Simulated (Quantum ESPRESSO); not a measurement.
**A series of single points on Sn2Ir**

System: Sn2Ir (Fm-3m, 3 atoms in the cell).
Method: Kohn-Sham DFT of a periodic cell, r2SCAN, SG15 PBE 1.2, no spin polarisation (Quantum ESPRESSO 7.5).

The 7 runs differ only in the geometry, by an even scaling of the cell at fixed fractional positions. The structure derives from an entry of the Crystallography Open Database.

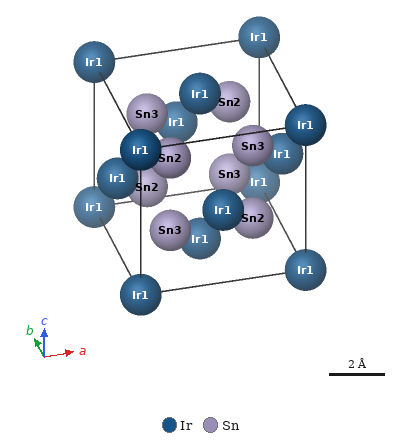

Figure 1. The structure of run 4 (spheres-only view of the cell 4 times as large as that of the calculation, set on its symmetry axes, seen at an oblique angle; atoms are numbered from 1 in the order of the input). An atom can appear more than once, as a periodic image.

**Input of run 4**
```
&CONTROL
  calculation = 'scf'
  prefix = 'pwscf'
  outdir = './tmp'
  pseudo_dir = './pseudo'
  tprnfor = .true.
  tstress = .true.
  disk_io = 'nowf'
/
&SYSTEM
  ibrav = 0
  nat = 3
  ntyp = 2
  ecutwfc = 70
  nbnd = 31
  input_dft = 'r2scan'
  occupations = 'smearing'
  smearing = 'fd'
  degauss = 0.00367493
  nosym = .true.
  nr1 = 48
  nr2 = 48
  nr3 = 48
/
&ELECTRONS
  conv_thr = 1d-08
  electron_maxstep = 120
  mixing_beta = 0.5
/
ATOMIC_SPECIES
Ir   192.2170 Ir_ONCV_PBE-1.2.upf
Sn   118.7100 Sn_ONCV_PBE-1.2.upf
CELL_PARAMETERS angstrom
   0.0000000000    3.1690000000    3.1690000000
   3.1690000000    0.0000000000    3.1690000000
   3.1690000000    3.1690000000    0.0000000000
ATOMIC_POSITIONS crystal
Ir     0.0000000000    0.0000000000    0.0000000000
Sn     0.7500000000    0.7500000000    0.7500000000
Sn     0.2500000000    0.2500000000    0.2500000000
K_POINTS automatic
4 4 4 0 0 0
```

Command:
```bash
OMP_NUM_THREADS=1 mpirun -n 2 pw.x -nk 2 -in pw.in > pw.out
```

Run 3 differs from it as follows:
```diff
-   0.0000000000    3.1690000000    3.1690000000
-   3.1690000000    0.0000000000    3.1690000000
-   3.1690000000    3.1690000000    0.0000000000
+   0.0000000000    3.1477309028    3.1477309028
+   3.1477309028    0.0000000000    3.1477309028
+   3.1477309028    3.1477309028    0.0000000000
```

**Results, with one run withheld**

| run | volume per atom (Å³) | free energy per atom, from the lowest run given (meV) | pressure (GPa) |
| --- | --- | --- | --- |
| 1 | 19.944 | 33.81 | 9.05 |
| 2 | 20.368 | 14.55 | 5.53 |
| 3 | 20.792 | ? | ? |
| 4 | 21.217 | 0.00 | 0.33 |
| 5 | 21.641 | 1.49 | −1.45 |
| 6 | 22.065 | 7.28 | −2.97 |
| 7 | 22.490 | 17.01 | −4.44 |

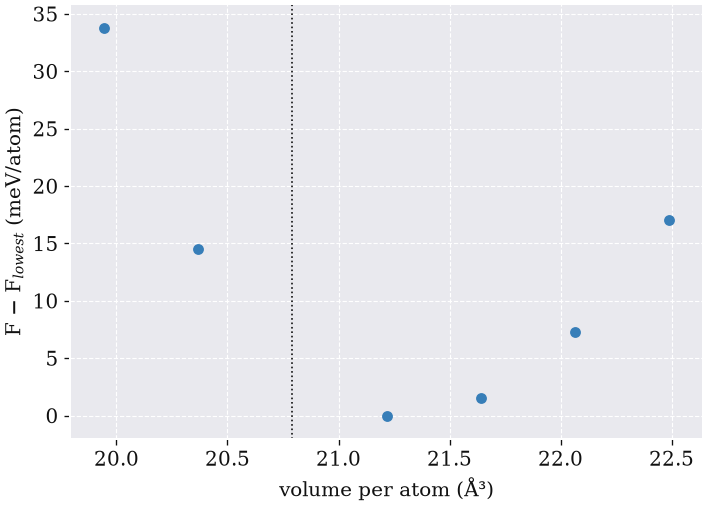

Figure 2. Free energy per atom of the runs given; the dotted line marks run 3.

Estimate the energy of run 3 from the others.

A cubic polynomial in V^(−2/3) (the Birch–Murnaghan form), fitted to the 6 runs given, misses them by at most 0.16 meV per atom. With x = V^(−2/3) − 0.13032 Å⁻², it reads F = −0.18239 + 286.97 x + 8.9657e+05 x² + 2.0211e+07 x³ (meV per atom). At run 3 it gives 3.86 meV per atom, and the run itself gives 3.85. The slope of the fit gives a pressure −dF/dV of 2.70 GPa there, and the run prints 2.61 GPa. The two needn't agree exactly: the fit is approximate, and the printed stress is taken on a finite basis. The fit has its minimum at 21.296 Å³ per atom, where V d²F/dV² gives 100 GPa: the bulk modulus at this level, since symmetry fixes the shape and the positions.

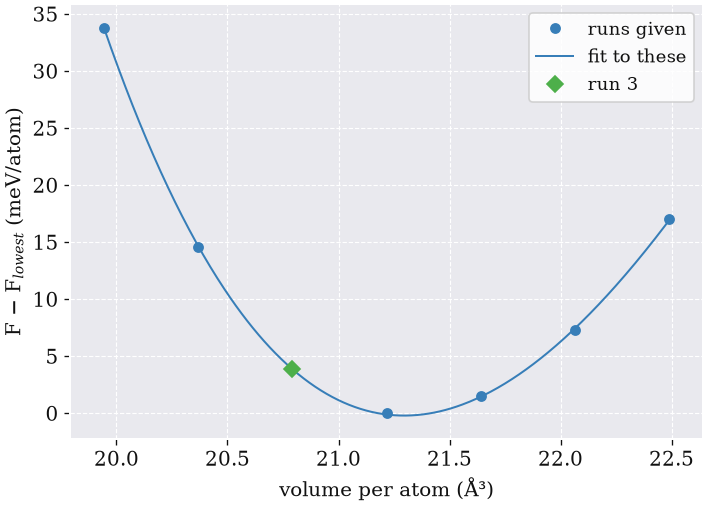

Figure 3. The fit and the withheld run.

**Some lines of the output (run 3)**
```
[...]
     total energy              =    -452.16455286 Ry
     total energy              =    -452.34245843 Ry
     total energy              =    -452.36007387 Ry
     total energy              =    -452.36116278 Ry
     total energy              =    -452.36117589 Ry
     total energy              =    -452.36121488 Ry
     total energy              =    -452.36121498 Ry
     total energy              =    -452.36121525 Ry
     total energy              =    -452.36121528 Ry
     the Fermi energy is    16.7535 ev
!    total energy              =    -452.36121528 Ry
     The total energy is F=E-TS. E is the sum of the following terms:
     Computing stress (Cartesian axis) and pressure
          total   stress  (Ry/bohr**3)                   (kbar)     P=       26.14
```

Notes: Further notes kept with the run: potentials made for another functional. Notes on the run: SCF correction compared to forces is large. Points of doubt noted for this run: coarse mesh; potentials made for another functional. Spin–orbit coupling is left out, which matters for Ir.

Time and hardware: 7 timed runs behind this (r2SCAN single point; inputs of 3 atoms) needed 2 to 2.5 min of wall time each (median 2.2 min), on 2 MPI ranks of Arm Neoverse V2. The hosts were shared with other jobs.
